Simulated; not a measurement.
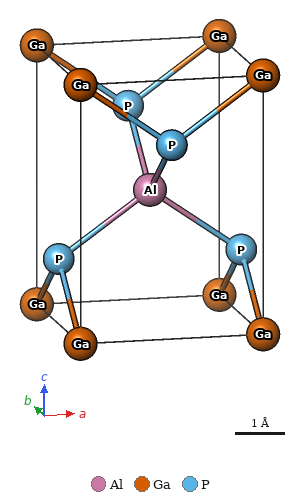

Normal modes of a crystal of AlGaP$_{2}$, at the zone centre. Style: ball-and-stick. Shown: the cell of the calculation, from a free direction.

Level of theory: DFT PBE, scalar-relativistic, plane waves, PAW.

Input file:
```yaml
crystal:
  lattice:
    - [3.8962596134, 0.0, 0.0]
    - [0.0, 3.8962596134, 0.0]
    - [0.0, 0.0, 5.5028672781]
  atoms:
    - { symbol: Al, position: [0.5, 0.5, 0.5] }
    - { symbol: Ga, position: [0.0, 0.0, 0.0] }
    - { symbol: P, position: [0.0, 0.5, 0.2511740898] }
    - { symbol: P, position: [0.5, 0.0, 0.7488259102] }
basis:
  ecutwfc: 420
kpoints:
  mp_grid: { grid: [8, 8, 6] }
hamiltonian:
  xc: pbe
scf:
  occupations: { method: fixed }
output:
  eigenvalues: true
phonons:
  method: dfpt
  dielectric: true
  rigid_motions: translations
  eigenvectors: true
  qmesh: [2, 2, 1]
  temperatures: { t_max: 1000, t_step: 100 }
  qpath:
    path:
      - [[0.0, 0.0, 0.0], [0.0, 0.5, 0.0], [0.5, 0.5, 0.0], [0.0, 0.0, 0.0], [0.0, 0.0, 0.5], [0.0, 0.5, 0.5], [0.5, 0.5, 0.5], [0.0, 0.0, 0.5]]
      - [[0.0, 0.5, 0.0], [0.0, 0.5, 0.5]]
      - [[0.5, 0.5, 0.0], [0.5, 0.5, 0.5]]
    npoints: 8
```

Launched with:
```bash
dft run input.yaml --threads 1 --pin off --max-ram 2560MiB --backend cpu --events-out ev --progress --plain --runs-dir out
```

Frequencies are those without the non-analytic (LO–TO) term.

Q: Which optical modes does it have, at what frequencies, and is it stable there?

A: The calculation's cell holds 4 atoms, so there are 9 optical modes, in 6 levels. The optical modes span 3E + 2B₂ + A₁. No level is unstable.

```csv
level,symmetry,frequency (cm⁻¹),activity
1,E,123,infrared- and Raman-active
2,B₂,289,infrared- and Raman-active
3,E,334,infrared- and Raman-active
4,A₁,347,Raman-active
5,B₂,420,infrared- and Raman-active
6,E,423,infrared- and Raman-active
```

The displacement patterns (one member of each degenerate set):

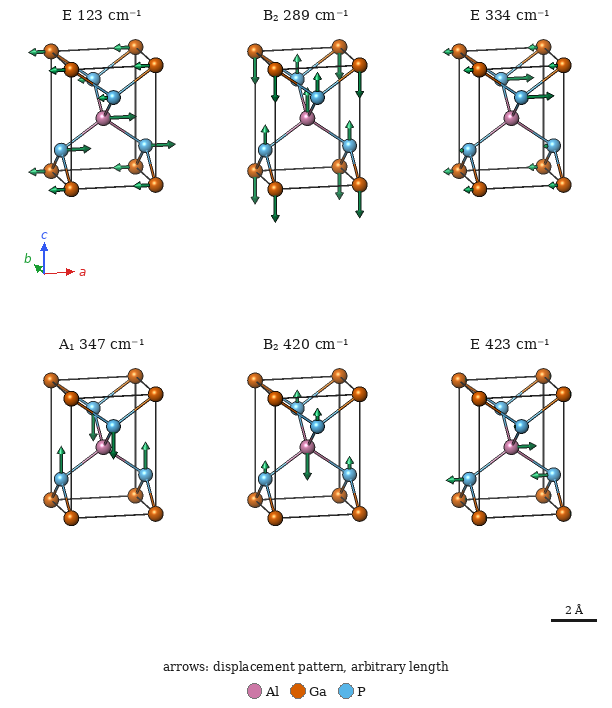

Cost: the PBE phonon run behind this took 7.1 min of wall time on one thread of Intel Xeon Platinum 8488C (Sapphire Rapids), with a peak memory of 1.5 GiB. The host was shared, so the time is rough. The program was a development build.
